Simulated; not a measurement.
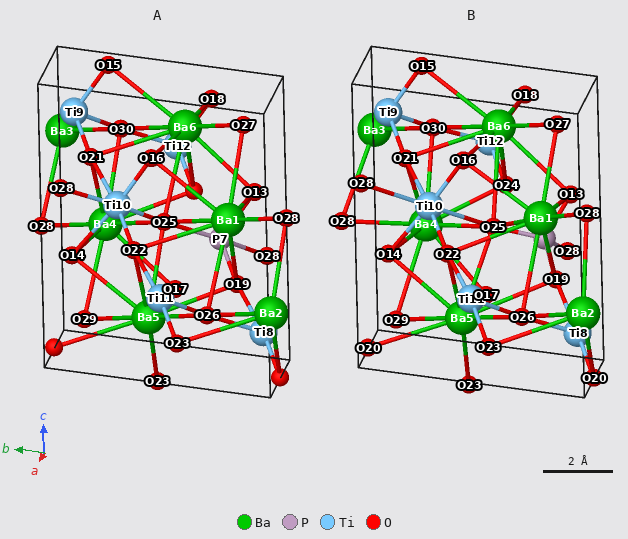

Two geometries of a defect cell of composition Ba6Ti5PO18, drawn at one scale. One is the start of a relaxation, the other its converged end. The picture is a ball-and-stick view of the cell of the calculation (origin shifted), seen from a free direction.

All numbers below come from DFT PBE, scalar-relativistic, plane waves, PAW. Set-up: plane-wave cutoff 420 eV; k-point mesh 2 × 2 × 2; occupations gaussian; smearing width 0.02 eV; mesh shifted by (0.5, 0.5, 0.5); collinear spin; atoms relaxed in a fixed cell; force threshold 0.03 eV/Å; at most 40 steps.

**Which geometry has the lower energy?**

Structure B is the relaxed one. Over 13 accepted moves (16 points after the start) the energy falls by 1.736 eV per cell of the calculation. The largest force component goes from 2.6 to 0.02 eV/Å. The line search rejected the trial steps at points 13, 15 of the run, counted from 0. 1 step only repeated the SCF at the same geometry. The largest moves, 0.56 Å, are those of O25 and O28. O25 goes along [1 −1 0]. By element the largest moves are O 0.56 Å, P 0.48 Å, Ba 0.19 Å, Ti 0.18 Å. The lattice vectors keep their values. Some distances before and after: P7–O24 2.269 → 2.879 Å, P7–O17 2.269 → 2.837 Å, Ti10–O25 2.000 → 2.548 Å, P7–O25 2.000 → 1.578 Å. Bond angles that change, for instance: O25–P7–O28 166.5° → 129.5°, Ba1–O28–P7 96.8° → 123.9°, Ba1–O28–Ba4 180.0° → 158.6°. The program noted that the starting moments weren't kept. The run may lie on a higher electronic state than the lowest, so the end point isn't shown to be the ground-state structure. Cost: 6.9 min on 8 threads of Arm Neoverse V1 (shared host), peak memory 2.4 GiB.

Limits of the set-up: the periodic images lie only 7.1 Å apart, so the values are limited by the cell's size.
